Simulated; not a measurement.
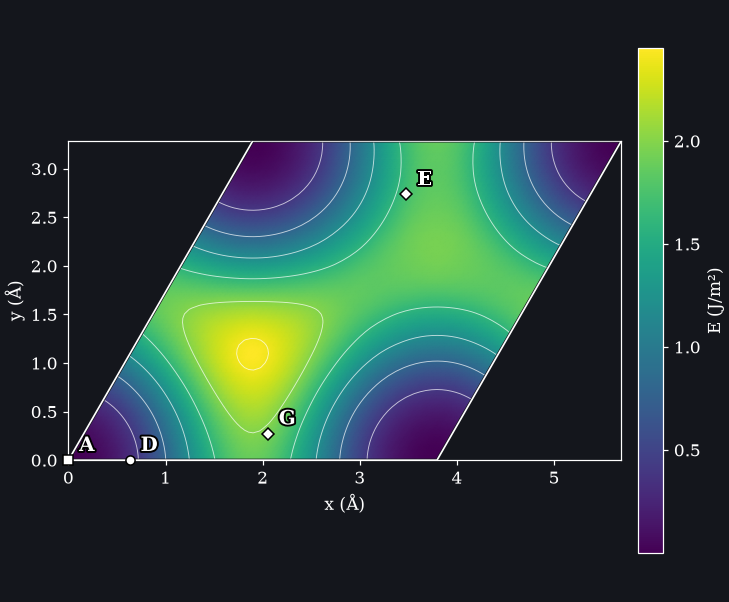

GaP (R-3m, No. 166; 12 atoms in the cell). Gamma surface: rigid slide across a plane, one fault a cell; the plane is (0 0 1) of the conventional cell, and the faces at the cut hold P and P. Places are given modulo a cell vector. The map is drawn in real space over the plane of the slide. Nothing is relaxed (rigid halves, spacing across the cut fixed). Grid: 12 × 12 points; 31 points were computed and 113 follow by symmetry. All energies are given in J/m² relative to the lowest grid point. The band gap closes in part of the range. All numbers below come from DFT LDA, scalar-relativistic, plane waves, PAW. Settings: cutoff 420 eV, k-mesh 8×8×2 in the order of the run's cell vectors, gaussian smearing 0.05 eV, no spin polarisation.

In the figure: a smooth colour map with a few white contour lines, the outline of one cell of the plane, lettered points. Between grid points the surface is interpolated.

**Rank the lettered points by energy, lowest first.**

A (0.00 J/m²), D (0.30 J/m²), E (1.71 J/m²), G (1.94 J/m²).

**What kind of point is each of A, D, E: minimum, saddle, maximum or slope?**

A: minimum; D: on a slope; E: on a slope. (In these two coordinates alone; a stationary point may lie a little off the grid point.)

PAW datasets: the set soft_1.

The run behind this (12 atoms in its input) needed 9.1 min on 2 threads of Intel Xeon 6975P-C (Granite Rapids). The command was `dft run input.yaml --threads 2 --pin off --max-ram 4096MiB --backend cpu --events-out ev --progress --plain --runs-dir out`. The host was shared, and the program was a development build.
